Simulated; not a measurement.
Al4Ga4P7 (cell with a defect)

The calculation's input:

```
crystal:
  lattice:
    - [3.8960751457, 3.8960751457, 5.5019999399]
    - [3.8960751457, -3.8960751457, -5.5019999399]
    - [-3.8960751457, 3.8960751457, -5.5019999399]
  atoms:
    - { symbol: Al, position: [0.5, 0.5, 0.5] }
    - { symbol: Al, position: [0.5, 0.0, 0.0] }
    - { symbol: Al, position: [0.0, 0.0, 0.5] }
    - { symbol: Al, position: [0.0, 0.5, 0.0] }
    - { symbol: Ga, position: [0.0, 0.5, 0.5] }
    - { symbol: Ga, position: [0.0, 0.0, 0.0] }
    - { symbol: Ga, position: [0.5, 0.0, 0.5] }
    - { symbol: Ga, position: [0.5, 0.5, 0.0] }
    - { symbol: P, position: [0.75, 0.3744217232, 0.1244217232] }
    - { symbol: P, position: [0.25, 0.3744217232, 0.6244217232] }
    - { symbol: P, position: [0.25, 0.8744217232, 0.1244217232] }
    - { symbol: P, position: [0.25, 0.3755782768, 0.1255782768] }
    - { symbol: P, position: [0.25, 0.8755782768, 0.6255782768] }
    - { symbol: P, position: [0.75, 0.8755782768, 0.1255782768] }
    - { symbol: P, position: [0.75, 0.3755782768, 0.6255782768] }
basis:
  ecutwfc: 420
kpoints:
  mp_grid: { grid: [4, 4, 4] }
hamiltonian:
  xc: pbe
scf:
  occupations: { method: gaussian, width: 0.05 }
output:
  forces: true
  stress: true
  eigenvalues: true
  write_density: true
  write_potential: true
  elf: true
  volumetric_format: npy
relax:
  adjacent_minimum: "off"
  f_tol: 0.02
  max_steps: 50
```

Command:

```sh
dft run input.yaml --threads 4 --pin off --max-ram 9216MiB --backend cpu --events-out ev --progress --plain --runs-dir out
```

The fields are those of the relaxed geometry.

Computed without spin polarisation.

Theory: DFT PBE, scalar-relativistic, plane waves, PAW.

Question: What will maps of the valence pseudo-density and electron localisation function show?

Answer: Al–P (2.38 Å): the density is about 0.51 e/Å³ at the midpoint; the ELF peaks at about 0.95 between the atoms.
Ga–P (2.40 Å): ρ is about 0.51 e/Å³ halfway; the ELF peaks at about 0.90 in the valence shell of P, 0.8 Å from its nucleus, and is about 0.75 at the midpoint.
Ga–P (2.44 Å): ρ at the midpoint is about 0.47 e/Å³; the ELF peaks at about 0.90 in the valence shell of P, 0.8 Å from its nucleus, and is about 0.70 at the midpoint.

Question: Metal or insulator at this level of theory?

Answer: It has no gap at the Fermi level at this level of theory.

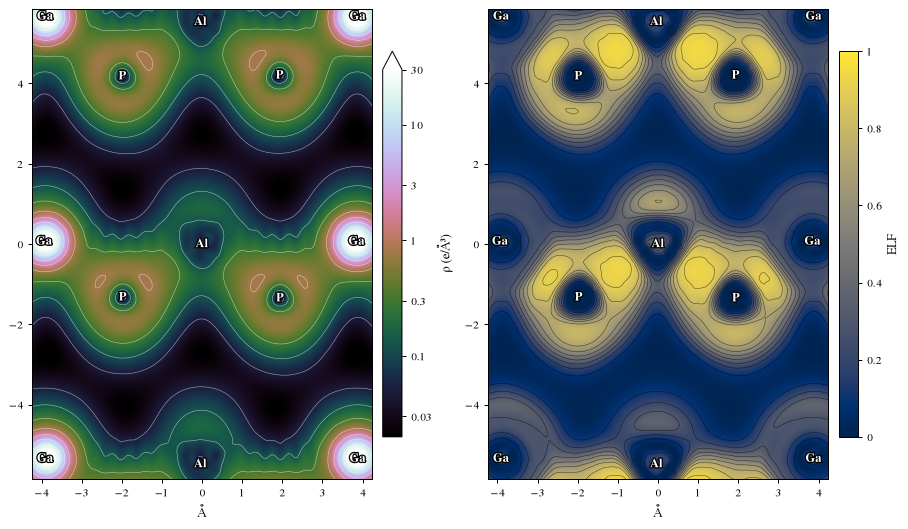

Computed valence pseudo-density and electron localisation function on the (011) plane of the calculation cell, in this order. 

The PBE relaxation behind this (15 atoms in its input) took 2 min (wall time) on 4 threads of Arm Neoverse V1, with a peak memory of 0.99 GiB. The host was shared with other jobs. The program was a development build.
